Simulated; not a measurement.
Ti4Si8F: geometry relaxation (part 3 of 3)

The same run, continued: Ti4Si8F (slab, 13 atoms in the cell); DFT PBEsol, scalar-relativistic, plane waves, PAW, no spin polarisation; cutoff 420 eV, 8×8×1 k-mesh, Gaussian smearing of 0.1 eV. The structure derives from a Materials Project entry. The input holds or restrains some coordinates. It belongs to a series of runs on one base structure; here: F put at a top Ti site.

Geometry of the input (Å; fractional positions):
```
3.5170  0.0000  0.0000
0.0000  3.5556  0.0000
0.0000  0.0000  30.3829
Si 0.0000  0.2500  0.2798
Si 0.5000  0.7500  0.2800
Ti 0.5000  0.2500  0.3447
Si 0.0000  0.7500  0.3634
Si 0.0000  0.2500  0.4161
Ti 0.5000  0.7500  0.4347
Si 0.5000  0.2500  0.4999
Si 0.0000  0.7500  0.5003
Ti 0.0000  0.2500  0.5646
Si 0.5000  0.7500  0.5868
Si 0.5000  0.2500  0.6449
Ti 0.0000  0.7500  0.6498
F  0.0000  0.7500  0.7215
```

## Output, continued
```
  k-point 0: bands = ["-54.5135", "-53.7356", "-53.7083", "-53.6248", "-31.3744", "-30.7976", "-30.7422", "-30.1922", "-30.1593", "-30.1589", "-30.1372", "-30.1338", "-30.1319", "-30.0451", "-30.0439", "-30.0202", "-20.6425", "-10.2494", "-9.4615", "-8.8316", "-8.0728", "-5.2938", "-4.1501", "-3.0071", "-2.3116", "-2.3061", "-1.8175", "-0.6059", "-0.3967", "-0.3915", "-0.2227", "0.0096", "0.2682", "0.3048", "0.3445", "0.6576", "0.6595", "0.8063", "0.8955", "1.0394", "1.1955", "1.6757", "3.0647", "3.2398", "3.5248", "3.5515", "3.5708", "3.6507", "3.7313", "3.7702", "4.5653", "4.6470", "4.6561", "4.8939", "5.0871", "5.4757", "5.5727"]
  k-point 1: bands = ["-54.5130", "-53.7350", "-53.7076", "-53.6243", "-31.3735", "-30.7969", "-30.7508", "-30.1913", "-30.1694", "-30.1582", "-30.1467", "-30.1328", "-30.1306", "-30.0465", "-30.0431", "-30.0278", "-20.6392", "-10.0654", "-9.2776", "-8.6575", "-7.9098", "-5.1418", "-4.0360", "-3.0066", "-2.4111", "-2.3047", "-2.1622", "-1.8111", "-1.3057", "-0.9187", "-0.8401", "-0.1053", "-0.0296", "0.3860", "0.5831", "0.7205", "0.7793", "1.0195", "1.0783", "1.5056", "1.5456", "2.0713", "2.5810", "2.8275", "3.3248", "3.3528", "3.6796", "3.9350", "3.9720", "4.0841", "4.4218", "4.6771", "4.7174", "4.9503", "5.1669", "5.3916", "5.5463"]
  k-point 2: bands = ["-54.5118", "-53.7336", "-53.7061", "-53.6230", "-31.3714", "-30.7950", "-30.7716", "-30.1936", "-30.1891", "-30.1776", "-30.1485", "-30.1304", "-30.1279", "-30.0554", "-30.0413", "-30.0407", "-20.6312", "-9.5206", "-8.7337", "-8.1420", "-7.4244", "-4.9107", "-4.0553", "-3.7663", "-3.1673", "-2.9146", "-2.6763", "-2.4952", "-2.3109", "-2.2885", "-0.9695", "-0.0989", "0.1952", "0.4551", "0.5932", "0.6866", "0.7425", "1.1368", "1.1798", "1.7509", "1.8631", "2.2709", "2.3146", "2.7279", "3.1833", "3.3191", "3.6764", "3.7133", "3.9376", "4.0981", "4.1743", "4.4462", "4.6753", "4.9456", "5.3312", "5.3818", "5.7667"]
  k-point 24: bands = ["-54.5062", "-53.7271", "-53.6994", "-53.6169", "-31.3617", "-30.8552", "-30.7907", "-30.2602", "-30.2157", "-30.2011", "-30.2003", "-30.1365", "-30.1153", "-30.1123", "-30.0576", "-30.0461", "-20.5961", "-6.0029", "-5.9499", "-5.8203", "-5.5932", "-4.9082", "-4.9000", "-3.9303", "-3.9301", "-3.6156", "-3.5481", "-3.0292", "-2.8207", "-2.7404", "-2.7011", "-2.6792", "-1.1267", "-1.1259", "-1.0763", "-1.0442", "-0.7692", "-0.4438", "-0.3877", "-0.1545", "0.3402", "0.4920", "2.1023", "2.1502", "4.2016", "4.3009", "4.3957", "4.5585", "4.5677", "4.6672", "4.6869", "4.6884", "4.8083", "4.9178", "5.2111", "5.3302", "5.5097"]
--- Relaxed structure (6 steps of the walk, 6 accepted, 0 SCFs on fresh bases) ---
  F+E_penalty+E_count = -15674.31785644 eV   max|allowed force component| = 1.561e-2 eV/Å
  atoms:
    - { symbol: Si, position: [0.0, 0.25, 0.2797627121] }
    - { symbol: Si, position: [0.49999999999999994, 0.75, 0.2800089123] }
    - { symbol: Ti, position: [0.49999999999999994, 0.25, 0.3446952118] }
    - { symbol: Si, position: [0.0, 0.75, 0.3633653496] }
    - { symbol: Si, position: [0.0, 0.25, 0.41607345219999997] }
    - { symbol: Ti, position: [0.49999999999999994, 0.75, 0.43474359] }
    - { symbol: Si, position: [0.49999999999999994, 0.25, 0.49878485771126363] }
    - { symbol: Si, position: [-4.1069863078645443e-35, 0.75, 0.4996209364680656] }
    - { symbol: Ti, position: [-3.2855890462916355e-34, 0.25, 0.5640590393100392] }
    - { symbol: Si, position: [0.49999999999999994, 0.75, 0.5828198109879441] }
    - { symbol: Si, position: [0.49999999999999994, 0.25, 0.6359254121777748] }
    - { symbol: Ti, position: [-9.035369877301998e-34, 0.75, 0.6557639794544355] }
    - { symbol: F, position: [-6.430000438250427e-34, 0.75, 0.7133631336966493] }
```

## Trajectory as extended XYZ (Å, eV, eV/Å), 6 frames, from step=1 to step=6
```
13
Lattice="3.5170 0.0000 0.0000 0.0000 3.5556 0.0000 0.0000 0.0000 30.3829" Properties=species:S:1:pos:R:3:forces:R:3 step=1 energy=-15672.75574
Si    0.0000    0.8889    8.5000    0.0000   0.0000  -0.4097
Si    1.7585    2.6667    8.5075    0.0000   0.0000  -0.2446
Ti    1.7585    0.8889   10.4728    0.0000   0.0000   0.9422
Si    0.0000    2.6667   11.0401    0.0000   0.0000  -0.4900
Si    0.0000    0.8889   12.6415    0.0000   0.0000   0.0646
Ti    1.7585    2.6667   13.2088    0.0000   0.0000   0.2626
Si    1.7585    0.8889   15.1874    0.0000   0.0000  -0.0381
Si    0.0000    2.6667   15.2019    0.0000   0.0000  -0.0239
Ti    0.0000    0.8889   17.1541    0.0000   0.0000   0.1140
Si    1.7585    2.6667   17.8286    0.0000   0.0000  -0.3677
Si    1.7585    0.8889   19.5948    0.0000   0.0000  -0.7297
Ti    0.0000    2.6667   19.7423    0.0000   0.0000   5.0832
F     0.0000    2.6667   21.9223    0.0000   0.0000  -4.1632
13
Lattice="3.5170 0.0000 0.0000 0.0000 3.5556 0.0000 0.0000 0.0000 30.3829" Properties=species:S:1:pos:R:3:forces:R:3 step=2 energy=-15674.09644
Si    0.0000    0.8889    8.5000    0.0000   0.0000  -0.4112
Si    1.7585    2.6667    8.5075    0.0000   0.0000  -0.2383
Ti    1.7585    0.8889   10.4728    0.0000   0.0000   0.9427
Si    0.0000    2.6667   11.0401    0.0000   0.0000  -0.5001
Si    0.0000    0.8889   12.6415    0.0000   0.0000   0.0490
Ti    1.7585    2.6667   13.2088    0.0000   0.0000   0.3080
Si    1.7585    0.8889   15.1882    0.0000   0.0000   0.0106
Si    0.0000    2.6667   15.2036    0.0000   0.0000   0.0149
Ti    0.0000    0.8889   17.1662    0.0000   0.0000   0.2697
Si    1.7585    2.6667   17.8404    0.0000   0.0000  -0.1373
Si    1.7585    0.8889   19.5730    0.0000   0.0000  -1.0079
Ti    0.0000    2.6667   19.8992    0.0000   0.0000   2.2940
F     0.0000    2.6667   21.7276    0.0000   0.0000  -1.5951
13
Lattice="3.5170 0.0000 0.0000 0.0000 3.5556 0.0000 0.0000 0.0000 30.3829" Properties=species:S:1:pos:R:3:forces:R:3 step=3 energy=-15674.26277
Si    0.0000    0.8889    8.5000    0.0000   0.0000  -0.4035
Si    1.7585    2.6667    8.5075    0.0000   0.0000  -0.2355
Ti    1.7585    0.8889   10.4728    0.0000   0.0000   0.9529
Si    0.0000    2.6667   11.0401    0.0000   0.0000  -0.5042
Si    0.0000    0.8889   12.6415    0.0000   0.0000   0.0125
Ti    1.7585    2.6667   13.2088    0.0000   0.0000   0.2671
Si    1.7585    0.8889   15.1722    0.0000   0.0000  -0.1005
Si    0.0000    2.6667   15.1935    0.0000   0.0000  -0.0960
Ti    0.0000    0.8889   17.1375    0.0000   0.0000   0.1739
Si    1.7585    2.6667   17.7366    0.0000   0.0000  -0.0617
Si    1.7585    0.8889   19.3730    0.0000   0.0000  -0.3069
Ti    0.0000    2.6667   19.8810    0.0000   0.0000   1.6143
F     0.0000    2.6667   21.6858    0.0000   0.0000  -1.3110
13
Lattice="3.5170 0.0000 0.0000 0.0000 3.5556 0.0000 0.0000 0.0000 30.3829" Properties=species:S:1:pos:R:3:forces:R:3 step=4 energy=-15674.29021
Si    0.0000    0.8889    8.5000    0.0000   0.0000  -0.4065
Si    1.7585    2.6667    8.5075    0.0000   0.0000  -0.2263
Ti    1.7585    0.8889   10.4728    0.0000   0.0000   0.9628
Si    0.0000    2.6667   11.0401    0.0000   0.0000  -0.5287
Si    0.0000    0.8889   12.6415    0.0000   0.0000  -0.0261
Ti    1.7585    2.6667   13.2088    0.0000   0.0000   0.1791
Si    1.7585    0.8889   15.1501    0.0000   0.0000   0.0991
Si    0.0000    2.6667   15.1746    0.0000   0.0000   0.1025
Ti    0.0000    0.8889   17.1489    0.0000   0.0000  -0.0049
Si    1.7585    2.6667   17.7382    0.0000   0.0000  -0.0944
Si    1.7585    0.8889   19.3393    0.0000   0.0000   0.0953
Ti    0.0000    2.6667   19.9825    0.0000   0.0000  -1.3628
F     0.0000    2.6667   21.6946    0.0000   0.0000   1.2108
13
Lattice="3.5170 0.0000 0.0000 0.0000 3.5556 0.0000 0.0000 0.0000 30.3829" Properties=species:S:1:pos:R:3:forces:R:3 step=5 energy=-15674.31755
Si    0.0000    0.8889    8.5000    0.0000   0.0000  -0.4047
Si    1.7585    2.6667    8.5075    0.0000   0.0000  -0.2293
Ti    1.7585    0.8889   10.4728    0.0000   0.0000   0.9634
Si    0.0000    2.6667   11.0401    0.0000   0.0000  -0.5218
Si    0.0000    0.8889   12.6415    0.0000   0.0000  -0.0201
Ti    1.7585    2.6667   13.2088    0.0000   0.0000   0.2179
Si    1.7585    0.8889   15.1560    0.0000   0.0000   0.0009
Si    0.0000    2.6667   15.1804    0.0000   0.0000   0.0078
Ti    0.0000    0.8889   17.1425    0.0000   0.0000  -0.0476
Si    1.7585    2.6667   17.7060    0.0000   0.0000   0.0164
Si    1.7585    0.8889   19.3228    0.0000   0.0000  -0.0203
Ti    0.0000    2.6667   19.9187    0.0000   0.0000   0.1024
F     0.0000    2.6667   21.6713    0.0000   0.0000  -0.0652
13
Lattice="3.5170 0.0000 0.0000 0.0000 3.5556 0.0000 0.0000 0.0000 30.3829" Properties=species:S:1:pos:R:3:forces:R:3 step=6 energy=-15674.31786
Si    0.0000    0.8889    8.5000    0.0000   0.0000  -0.4045
Si    1.7585    2.6667    8.5075    0.0000   0.0000  -0.2292
Ti    1.7585    0.8889   10.4728    0.0000   0.0000   0.9615
Si    0.0000    2.6667   11.0401    0.0000   0.0000  -0.5210
Si    0.0000    0.8889   12.6415    0.0000   0.0000  -0.0192
Ti    1.7585    2.6667   13.2088    0.0000   0.0000   0.2010
Si    1.7585    0.8889   15.1545    0.0000   0.0000  -0.0010
Si    0.0000    2.6667   15.1799    0.0000   0.0000  -0.0039
Ti    0.0000    0.8889   17.1377    0.0000   0.0000   0.0156
Si    1.7585    2.6667   17.7078    0.0000   0.0000  -0.0023
Si    1.7585    0.8889   19.3213    0.0000   0.0000  -0.0018
Ti    0.0000    2.6667   19.9240    0.0000   0.0000  -0.0005
F     0.0000    2.6667   21.6740    0.0000   0.0000   0.0052
```

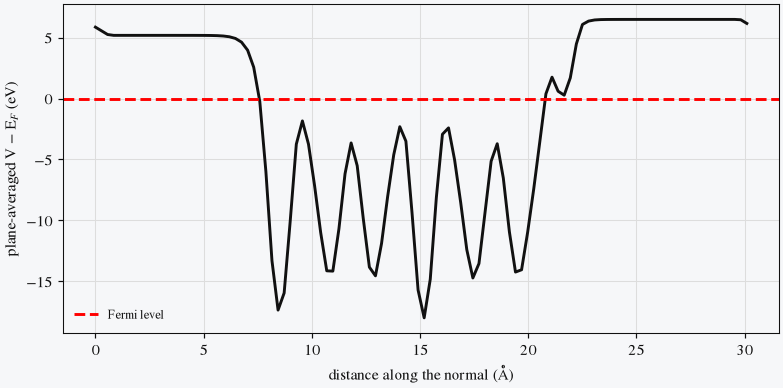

**Figure 1.** Plane average of the electrostatic potential energy of an electron across the cell, from the Fermi level. The vacuum level lies 6.49 eV above the Fermi level on the upper side and 5.18 eV on the lower.

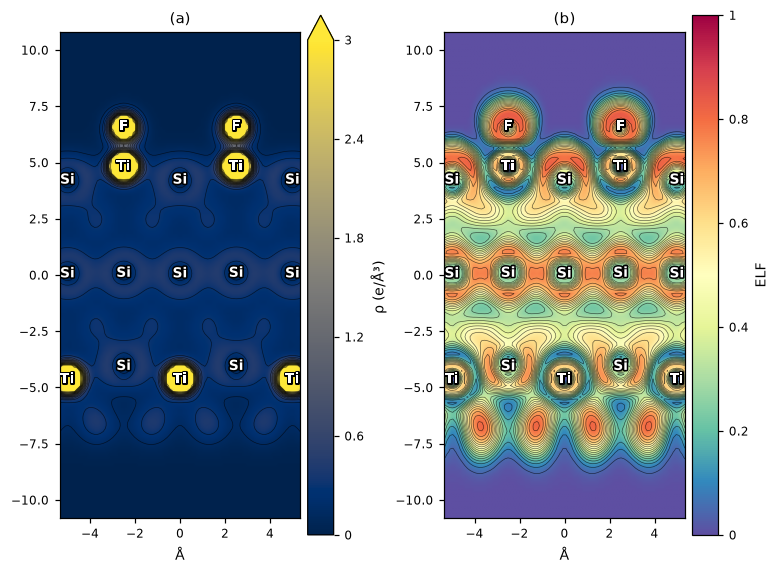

**Figure 2.** (a) valence charge density (pseudo); (b) ELF on the (11̄0) plane of the calculation cell, a cut from vacuum to vacuum. Atoms in the plane: Ti, Si and F. Ti–F (1.75 Å): ρ is about 1.1 e/Å³ halfway; the ELF is about 0.25 at the midpoint (no shared pair; the contact is polar). Ti–Si (2.56 Å): ρ at the midpoint is about 0.32 e/Å³; the ELF is about 0.40 at the midpoint. Si–Si (2.50 Å): the density is about 0.4 e/Å³ at the midpoint, a local maximum along the line; the ELF peaks at about 0.75 between the atoms, which marks localised, shared-pair bonding. The density dies away to nearly zero in the vacuum. The strong features right at Ti lie inside the PAW spheres (semicore, d or f shells) and say nothing about bonding. The fields are those of the smooth PAW valence density.

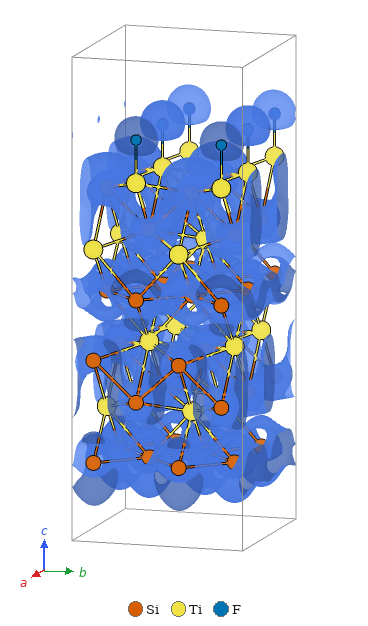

**Figure 3.** Isosurface of the ELF at 0.65 (blue), seen slightly off an axis. Only the valence region is drawn (cores and ρ < 0.01 e/Å³ removed). Sticks mark near contacts. Profiles from the grid: Ti–F (1.75 Å): the ELF is about 0.25 at the midpoint; no shared pair; the contact is polar. Si–Si (2.39 Å): the ELF peaks at about 0.70 between the atoms (a shared electron pair).

Timing: the PBEsol relaxation behind this (13 atoms in its input) took 9 min (wall time) on one thread of AMD EPYC 7R43 (Zen 3), with a peak memory of 0.8 GiB. The command was `dft run input.yaml --threads 1 --pin off --max-ram 2560MiB --backend cpu --events-out ev --progress --plain --runs-dir out`. The host was shared, and the program was a development build.
